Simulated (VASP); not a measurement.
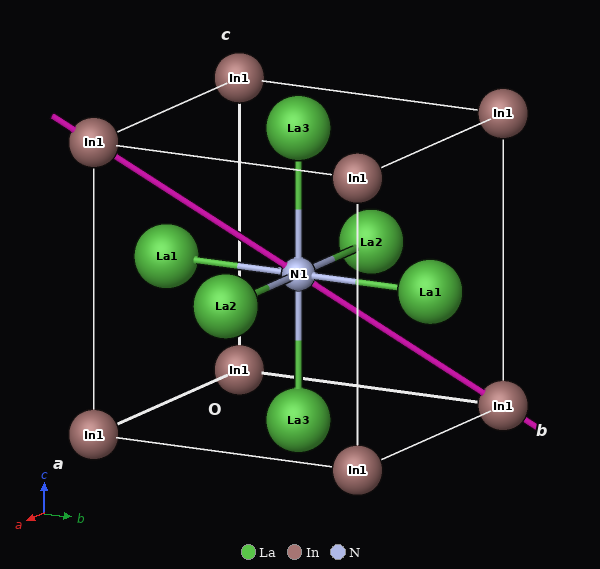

The coloured rod is the axis of a symmetry operation of the crystal. Crystal: La3InN, an entry of the Crystallography Open Database, as set up for an electronic-structure calculation. Symmetry computed with spglib at a tolerance of 0.002 Å; standard conventional cell.

a = 5.128 Å, b = 5.128 Å, c = 5.128 Å, α = 90.00°, β = 90.00°, γ = 90.00°.

| atom | x | y | z |
| --- | --- | --- | --- |
| La1 | 0.5000 | 0.0000 | 0.5000 |
| La2 | 0.0000 | 0.5000 | 0.5000 |
| La3 | 0.5000 | 0.5000 | 0.0000 |
| In1 | 0.0000 | 0.0000 | 0.0000 |
| N1 | 0.5000 | 0.5000 | 0.5000 |

Take the operation x, y, z → −y+1, −z+1, x.

> What kind of operation is it, and where does it lie?

It is a 3-fold rotation, about the line along [1 −1 1] through (1/2, 1/2, 1/2).

> Onto which atom does it carry each atom (up to whole multiples of a, b and c)?

La1 → La2, La2 → La3, La3 → La1, In1 → In1, N1 → N1.

> What is the crystal's space group?

Pm-3m, No. 221.

Time and hardware: the PBE single point behind this (5 atoms in its input) took 48 s (wall time) on one MPI rank of AMD EPYC 9R45 (Zen 5). Command: `mpirun -np 1 vasp_std > vasp.out`. The host was shared, so the time is rough.
